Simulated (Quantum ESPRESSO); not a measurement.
# Energy of MoS2 along an even scaling of the cell

System: MoS2 (3 atoms in the cell).
Method: Kohn-Sham DFT of a periodic cell, r2SCAN, SG15 PBE 1.2, no spin polarisation (Quantum ESPRESSO 7.5).

The 5 runs differ only in the geometry, by an even scaling of the cell at fixed fractional positions. The structure derives from an entry of the Crystallography Open Database.

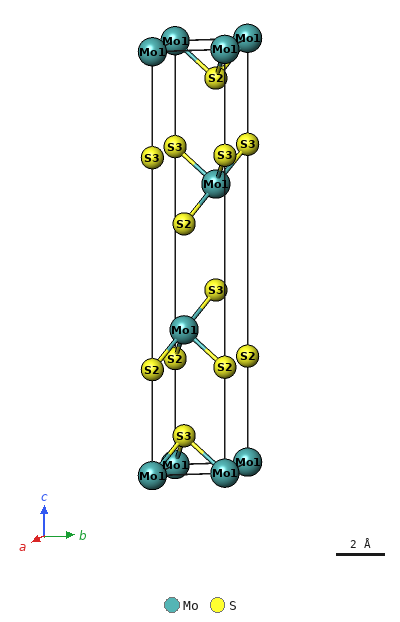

Figure 1. The structure of run 3 (ball-and-stick view of the cell 3 times as large as that of the calculation, set on its symmetry axes, seen slightly off an axis; atoms are numbered from 1 in the order of the input). An atom can appear more than once, as a periodic image.

## Input of run 3
```
&CONTROL
  calculation = 'scf'
  prefix = 'pwscf'
  outdir = './tmp'
  pseudo_dir = './pseudo'
  tprnfor = .true.
  tstress = .true.
  disk_io = 'nowf'
/
&SYSTEM
  ibrav = 0
  nat = 3
  ntyp = 2
  ecutwfc = 70
  nbnd = 20
  input_dft = 'r2scan'
  occupations = 'smearing'
  smearing = 'fd'
  degauss = 0.00367493
  nosym = .true.
  nr1 = 72
  nr2 = 72
  nr3 = 72
/
&ELECTRONS
  conv_thr = 1d-08
  electron_maxstep = 120
  mixing_beta = 0.5
/
ATOMIC_SPECIES
Mo    95.9500 Mo_ONCV_PBE-1.2.upf
S     32.0600 S_ONCV_PBE-1.2.upf
CELL_PARAMETERS angstrom
   1.5748587398    0.9092451173    6.0739551840
  -1.5748587398    0.9092451173    6.0739551840
   0.0000000000   -1.8184902347    6.0739551840
ATOMIC_POSITIONS crystal
Mo     0.0000000000    0.0000000000    0.0000000000
S      0.2500000000    0.2500000000    0.2500000000
S      0.7500000000    0.7500000000    0.7500000000
K_POINTS automatic
4 4 4 0 0 0
```

Command:
```bash
OMP_NUM_THREADS=1 mpirun -n 2 pw.x -nk 2 -in pw.in > pw.out
```

Lattice vectors (Å) and fractional positions of run 3:
```
   1.574859    0.909245    6.073955
  -1.574859    0.909245    6.073955
   0.000000   -1.818490    6.073955
Mo  0.000000  0.000000  0.000000
S   0.250000  0.250000  0.250000
S   0.750000  0.750000  0.750000
```

Run 2 differs from it as follows:
```diff
-   1.5748587398    0.9092451173    6.0739551840
-  -1.5748587398    0.9092451173    6.0739551840
-   0.0000000000   -1.8184902347    6.0739551840
+   1.5640716975    0.9030172156    6.0323514456
+  -1.5640716975    0.9030172156    6.0323514456
+   0.0000000000   -1.8060344312    6.0323514456
```

## Results, with one run withheld

| run | volume per atom (Å³) | free energy per atom, from the lowest run given (meV) | pressure (GPa) |
| --- | --- | --- | --- |
| 1 | 16.685 | 104.26 | 19.83 |
| 2 | 17.040 | ? | ? |
| 3 | 17.395 | 35.29 | 11.44 |
| 4 | 17.750 | 13.85 | 7.84 |
| 5 | 18.105 | 0.00 | 4.59 |

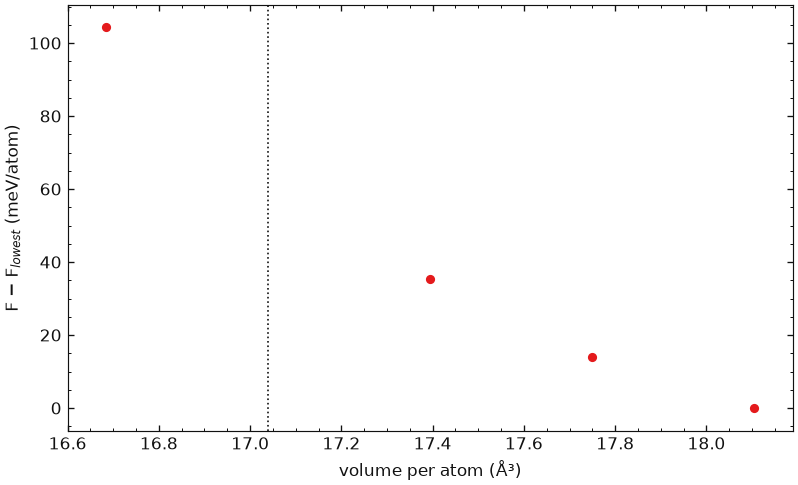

Figure 2. Free energy per atom of the runs given; the dotted line marks run 2.

What should run 2 give?

A quadratic polynomial in V^(−2/3) (the Birch–Murnaghan form), fitted to the 4 runs given, misses them by at most 0.01 meV per atom. With x = V^(−2/3) − 0.14852 Å⁻², it reads F = 30.012 + 11799 x + 9.1557e+05 x² (meV per atom). At run 2 it gives 65.15 meV per atom, and the run itself gives 65.13. The slope of the fit gives a pressure −dF/dV of 15.49 GPa there, and the run prints 15.42 GPa. The two needn't agree exactly: the fit is approximate, and the printed stress is taken on a finite basis. The fit has no minimum inside this range.

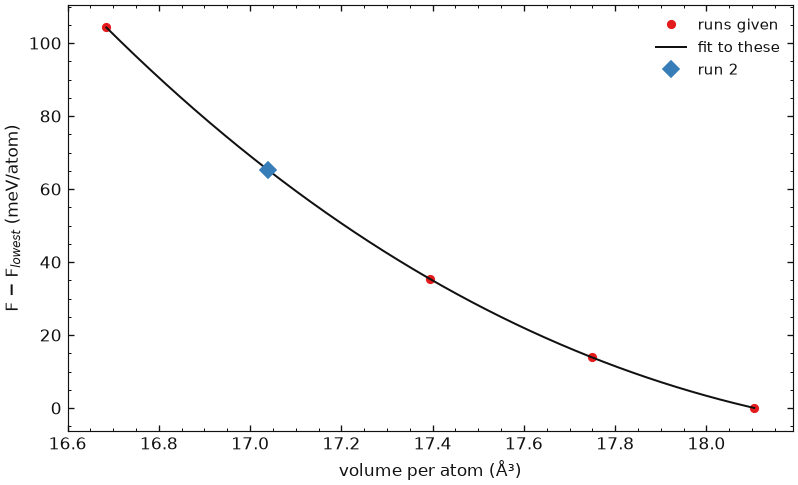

Figure 3. The fit and the withheld run.

## Some lines of the output (run 2)
```
[...]
     total energy              =    -178.15305102 Ry
     total energy              =    -178.07694131 Ry
     total energy              =    -178.19875905 Ry
     total energy              =    -178.20324143 Ry
     total energy              =    -178.20335913 Ry
     total energy              =    -178.20338074 Ry
     total energy              =    -178.20338463 Ry
     total energy              =    -178.20338494 Ry
     total energy              =    -178.20338497 Ry
     the Fermi energy is    11.8765 ev
!    total energy              =    -178.20338497 Ry
     The total energy is F=E-TS. E is the sum of the following terms:
     Computing stress (Cartesian axis) and pressure
          total   stress  (Ry/bohr**3)                   (kbar)     P=      154.24
```

Notes: Further notes kept with the run: potentials made for another functional. Points of doubt noted for this run: coarse mesh; potentials made for another functional. The k-point mesh is coarse for a cell of this size, so the results may not be converged.

Timing: 5 timed runs behind this (r2SCAN single point; inputs of 3 atoms) took 4.9 to 5.2 min of wall time each (median 5 min), on 2 MPI ranks of Arm Neoverse V2. The hosts were shared with other jobs.
